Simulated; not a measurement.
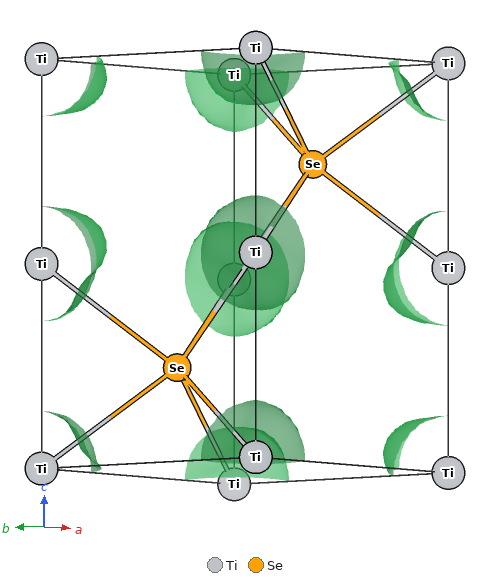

Figure 1: TiSe. Density of the Kohn–Sham states from −1.2 to 0.0 eV about the Fermi level (the filled states just under the Fermi level), scaled to one electron a cell: green surface at 0.03 1/Å³, in the conventional cell seen at an oblique angle.

Space group P6_3/mmc.

The calculation used DFT PBEsol, scalar-relativistic, plane waves, PAW.

The plotted fields are those of the smooth pseudo-waves, so they aren't physical inside the PAW spheres.

Question: Describe these states.

Answer: Löwdin projections on the PAW files' atomic orbitals give Ti 3d (95 %). In space (atomic cells sized by Bader volumes) the density divides as Ti about 65 % and Se about 35 %. The two measures disagree here: the projection uses a minimal set of atomic orbitals, while the spatial cells share out diffuse density by volume.

Cost of the run: 11 s on 1 thread of Arm Neoverse N1 (shared host), peak memory 0.38 GiB.
